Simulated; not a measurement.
## What a change does: band-structure calculation on Sb2PbTe4

System: Sb2PbTe4 (R-3m, 7 atoms in the cell).
Method of the first run: DFT, r2SCAN, plane waves, PAW, no spin polarisation.

The structure derives from a Materials Project entry. The geometry comes from this level: r2scan-rvv10. Text and figures count atoms from 1; the logs count them from 0 in places.

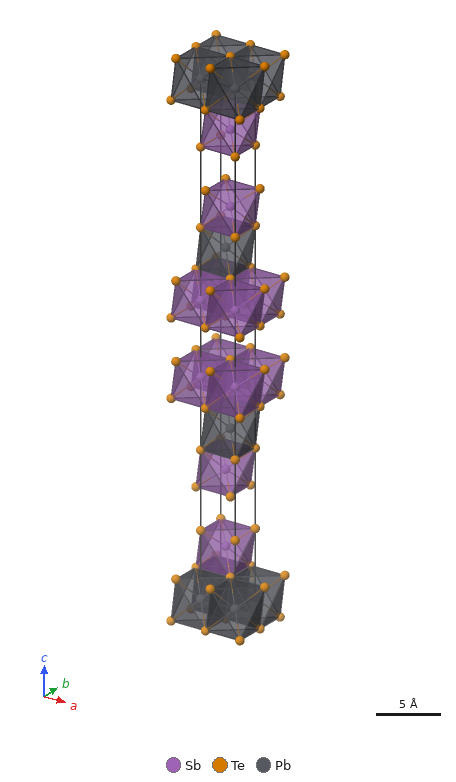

The structure as given in the input (polyhedral view of the cell 3 times as large as that of the calculation, set on its symmetry axes, seen slightly off an axis; polyhedra are completed across the faces of the cell). An atom can appear more than once, as a periodic image.

**Input, the first run**
```yaml
crystal:
  lattice:
    - [2.1801355501, 1.2587018467, 14.1233527128]
    - [-2.1801355501, 1.2587018467, 14.1233527128]
    - [0.0, -2.5174036934, 14.1233527128]
  atoms:
    - { symbol: Sb, position: [0.4262594571, 0.4262594571, 0.4262594571] }
    - { symbol: Sb, position: [0.5737405429, 0.5737405429, 0.5737405429] }
    - { symbol: Te, position: [0.2864272609, 0.2864272609, 0.2864272609] }
    - { symbol: Te, position: [0.8683559693, 0.8683559693, 0.8683559693] }
    - { symbol: Te, position: [0.1316440307, 0.1316440307, 0.1316440307] }
    - { symbol: Te, position: [0.7135727391, 0.7135727391, 0.7135727391] }
    - { symbol: Pb, position: [0.0, 0.0, 0.0] }
kpoints:
  mp_grid: { grid: [8, 8, 8] }
  band_path:
    path:
      - [0.0, 0.0, 0.0]
      - [0.5, 0.5, 0.5]
      - [0.828038176, 0.171961824, 0.5]
      - [0.5, -0.171961824, 0.171961824]
      - [0.5, 0.0, 0.0]
      - [0.335980912, -0.335980912, 0.0]
      - [0.664019088, 0.0, 0.335980912]
      - [0.5, 0.0, 0.5]
    npoints: 1
hamiltonian:
  xc: r2scan
scf:
  occupations: { method: fixed }
  n_extra_bands: 5
output:
  forces: true
  stress: true
  eigenvalues: true
```

Command:
```bash
dft run input.yaml --threads 2 --pin off --max-ram 3686MiB --backend cpu --events-out ev --progress --plain --runs-dir out
```

Hardware: 2 threads of Arm Neoverse V2, 24 GiB of memory available, shared host.

**Output, shortened to warnings, some set-up lines, iterations and results (the first run)**
```
Basis set: ecut = 500 eV, 5853 PW (Γ), FFT grids on a1−a3, a2−a3, a3, exchange–correlation on 128×128×432 points (64 copies of the dense FFT grid, shifted against one another)
Symmetry: 12 space group operations
k-points: 65 of 512
Initial density: superposition of atomic densities (neutral atoms: chi_scale 0, normalization atom), corrected by the library's trained network
[...]
SCF iter   1: F=—  HF=-52899.943843 eV  |F-HF|=—  |Δ(HF+E_count)|=         —  Δρ=4.11e-3  dr2=3.65e-2  dr2_τ=4.43e-3  ethr=1.77e-3  ⟨swp⟩=5.0  Hψ=12962  notcnv=0  defer=170
SCF iter   2: F=—  HF=-52899.968307 eV  |F-HF|=—  |Δ(HF+E_count)|=   2.45e-2  Δρ=2.03e-3  dr2=9.32e-3  dr2_τ=1.63e-4  ethr=3.38e-5  ⟨swp⟩=3.0  Hψ=6516  notcnv=0  defer=190
SCF iter   3: F=—  HF=-52899.969226 eV  |F-HF|=—  |Δ(HF+E_count)|=   9.19e-4  Δρ=6.04e-4  dr2=1.72e-3  dr2_τ=3.71e-5  ethr=8.63e-6  ⟨swp⟩=3.0  Hψ=5578  notcnv=0  defer=190
SCF iter   4: F=—  HF=-52899.969479 eV  |F-HF|=—  |Δ(HF+E_count)|=   2.53e-4  Δρ=2.79e-4  dr2=1.60e-3  dr2_τ=5.50e-6  ethr=1.59e-6  ⟨swp⟩=2.0  Hψ=4585  notcnv=0  defer=190
SCF iter   5: F=—  HF=-52899.969415 eV  |F-HF|=—  |Δ(HF+E_count)|=   6.37e-5  Δρ=1.01e-4  dr2=2.34e-5  dr2_τ=4.54e-7  ethr=1.48e-6  ⟨swp⟩=2.0  Hψ=4055  notcnv=0  defer=152
SCF iter   6: F=—  HF=-52899.969510 eV  |F-HF|=—  |Δ(HF+E_count)|=   9.53e-5  Δρ=3.71e-5  dr2=4.07e-6  dr2_τ=4.85e-8  ethr=2.17e-8  ⟨swp⟩=2.0  Hψ=5004  notcnv=0  defer=65
SCF iter   7: F=—  HF=-52899.969512 eV  |F-HF|=—  |Δ(HF+E_count)|=   1.89e-6  Δρ=5.99e-6  dr2=1.26e-7  dr2_τ=1.63e-9  ethr=3.77e-9  ⟨swp⟩=2.0  Hψ=4984  notcnv=0  defer=65
SCF iter   8: F=-52899.969512 eV  HF=-52899.969512 eV  |F-HF|=7.43e-9  |Δ(HF+E_count)|=   3.41e-8  Δρ=1.66e-6  dr2=1.24e-8  dr2_τ=2.52e-10  ethr=9.26e-11  ⟨swp⟩=11.7  …
SCF 1 converged in 8 iterations: F = -52899.969512 eV  dr2 = 1.24e-8
NSCF: frozen V_eff on 8 k-points
SCF converged after 8 iterations
Free energy (F): -52899.969512 eV
Harris-Foulkes:  -52899.969512 eV  (|F-HF|=7.43e-9)
Internal energy: -52899.969512 eV  (E = F + TS)
E sigma→0 (E₀):  -52899.969512 eV
Fermi energy:    8.851888 eV
--- Per-component energies (eV) ---
  E_band       = -1549.794208
  E_kinetic    = 1418.355991
  E_local      = -9683.319719  (includes V_loc(G=0)·N_el)
  E_nonlocal   = -167.026690
  E_hartree    = 5270.550469
  E_xc         = -923.139785
  E_vxc        = -796.362645  (∫ρ·V_xc dr)
  E_paw        = -38378.641582  (= ΣΔE_a)
  E_vpaw       = -2914.172419  (= ΣTr[D̂ρ^β])
  E_aug_tail   = -0.000139  (compensation charges beyond the density's cutoff)
  E_vtau       = 51.636838  (kinetic-family band-sum trace: ∫τ·v_τ [+ j·A + Jᵃ·Aᵃ] dr)
  E_ewald      = -10439.865055
  E_core_change = 3.116998  (= ΣΔE_core)
  E_smearing   = -0.000000  (= −TS)
  E_closure    = 0.000000  (closes the sum)
  Σ components = -52899.969512   (vs F -52899.969512, Δ=0.00e0)
--- Forces (eV/Å), atoms counted from 1 ---
  atom   1  Sb     0.00000000    -0.00000000     0.00601067
  atom   2  Sb     0.00000000     0.00000000    -0.00601067
  atom   3  Te     0.00000000     0.00000000    -0.02597882
  atom   4  Te     0.00000000    -0.00000000     0.00563189
  atom   5  Te     0.00000000     0.00000000    -0.00563189
  atom   6  Te     0.00000000    -0.00000000     0.02597882
  atom   7  Pb     0.00000000     0.00000000    -0.00000000
  max |Σ_I F_I| component: 3.47e-18 eV/Å
--- Stress (GPa, compression-positive) ---
        0.931198       0.000000       0.000000
        0.000000       0.931198       0.000000
        0.000000       0.000000       0.910928
  P = ⅓ Tr σ = 0.9244 GPa (9.244 kbar)
```

The second run used a changed input.

**The two runs side by side**

```tsv
quantity	the first run	the second run
outcome	converged	converged
free energy per atom (eV)	−7557.1385	−7542.3692
gap on the mesh (eV)	0.51	0.33
pressure (GPa)	0.92	1.59
largest force (eV/Å)	0.026	0.159
SCF iterations	8	7
irreducible k-points	65	65
plane waves at Γ	5853	4577
wall time (shared host)	63 s	29 s
```

What was changed in the input?

The change (lines with − go, lines with + come):
```diff
-  xc: r2scan
+  xc: pbe
```

The total energies belong to different methods, so their difference says nothing on which is more stable or more accurate. The gap on the mesh goes from 0.51 to 0.33 eV. The pressure goes from 0.92 to 1.59 GPa. The largest force goes from 0.026 to 0.159 eV/Å. The functional changes from r2SCAN to PBE. The SCF takes 7 iterations against 8. The default cutoff goes from 500 to 420 eV with the change. The plane waves at Γ go from 5853 to 4577. On the same kind of shared host the second run took about 0.46 times as long.

**Output, shortened to warnings, some set-up lines, iterations and results (the second run)**
```
Basis set: ecut = 420 eV, 4577 PW (Γ), FFT grids on a1−a3, a2−a3, a3, exchange–correlation on 60×60×192 points (8 copies of the dense FFT grid, shifted against one another)
Symmetry: 12 space group operations
k-points: 65 of 512
Initial density: superposition of atomic densities (neutral atoms: chi_scale 0, normalization atom), corrected by the library's trained network
[...]
SCF iter   1: F=—  HF=-52796.588084 eV  |F-HF|=—  |Δ(HF+E_count)|=         —  Δρ=9.73e-4  dr2=3.33e-3  ethr=1.77e-3  ⟨swp⟩=5.0  Hψ=12734  notcnv=0  defer=170
SCF iter   2: F=—  HF=-52796.584165 eV  |F-HF|=—  |Δ(HF+E_count)|=   3.92e-3  Δρ=5.72e-4  dr2=6.82e-4  ethr=3.08e-6  ⟨swp⟩=3.0  Hψ=8670  notcnv=0  defer=189
SCF iter   3: F=—  HF=-52796.584417 eV  |F-HF|=—  |Δ(HF+E_count)|=   2.52e-4  Δρ=2.66e-4  dr2=2.41e-4  ethr=6.31e-7  ⟨swp⟩=2.7  Hψ=6139  notcnv=0  defer=186
SCF iter   4: F=—  HF=-52796.584553 eV  |F-HF|=—  |Δ(HF+E_count)|=   1.36e-4  Δρ=1.13e-4  dr2=1.91e-4  ethr=2.23e-7  ⟨swp⟩=2.1  Hψ=5173  notcnv=0  defer=166
SCF iter   5: F=—  HF=-52796.584548 eV  |F-HF|=—  |Δ(HF+E_count)|=   5.15e-6  Δρ=4.00e-5  dr2=9.82e-6  ethr=1.77e-7  ⟨swp⟩=2.0  Hψ=4181  notcnv=0  defer=80
SCF iter   6: F=—  HF=-52796.584653 eV  |F-HF|=—  |Δ(HF+E_count)|=   1.05e-4  Δρ=1.27e-5  dr2=6.67e-7  ethr=9.09e-9  ⟨swp⟩=2.0  Hψ=5005  notcnv=0  defer=76
SCF iter   7: F=-52796.584653 eV  HF=-52796.584653 eV  |F-HF|=4.82e-8  |Δ(HF+E_count)|=   5.83e-7  Δρ=3.62e-6  dr2=4.91e-8  ethr=9.26e-11  ⟨swp⟩=10.1  Hψ=21641  notcnv=0
SCF 1 converged in 7 iterations: F = -52796.584653 eV  dr2 = 4.91e-8
NSCF: frozen V_eff on 8 k-points
SCF converged after 7 iterations
Free energy (F): -52796.584653 eV
Harris-Foulkes:  -52796.584653 eV  (|F-HF|=4.82e-8)
Internal energy: -52796.584653 eV  (E = F + TS)
E sigma→0 (E₀):  -52796.584653 eV
Fermi energy:    8.919184 eV
--- Per-component energies (eV) ---
  E_band       = -1468.896310
  E_kinetic    = 1421.701648
  E_local      = -9682.064409  (includes V_loc(G=0)·N_el)
  E_nonlocal   = -168.829981
  E_hartree    = 5268.497975
  E_xc         = -994.827626
  E_vxc        = -741.119407  (∫ρ·V_xc dr)
  E_paw        = -38201.196563  (= ΣΔE_a)
  E_vpaw       = -2835.583090  (= ΣTr[D̂ρ^β])
  E_aug_tail   = -0.000642  (compensation charges beyond the density's cutoff)
  E_ewald      = -10439.865055
  E_smearing   = -0.000000  (= −TS)
  E_closure    = -0.000000  (closes the sum)
  Σ components = -52796.584653   (vs F -52796.584653, Δ=0.00e0)
--- Forces (eV/Å), atoms counted from 1 ---
  atom   1  Sb     0.00000000    -0.00000000    -0.07319095
  atom   2  Sb     0.00000000     0.00000000     0.07319095
  atom   3  Te     0.00000000     0.00000000    -0.07361251
  atom   4  Te     0.00000000     0.00000000    -0.15874647
  atom   5  Te     0.00000000    -0.00000000     0.15874647
  atom   6  Te     0.00000000    -0.00000000     0.07361251
  atom   7  Pb    -0.00000000     0.00000000    -0.00000000
  max |Σ_I F_I| component: 2.78e-17 eV/Å
--- Stress (GPa, compression-positive) ---
        1.638073       0.000000       0.000000
        0.000000       1.638073       0.000000
        0.000000       0.000000       1.500694
  P = ⅓ Tr σ = 1.5923 GPa (15.923 kbar)
```

For both runs: Spin–orbit coupling is left out, which matters for Pb.
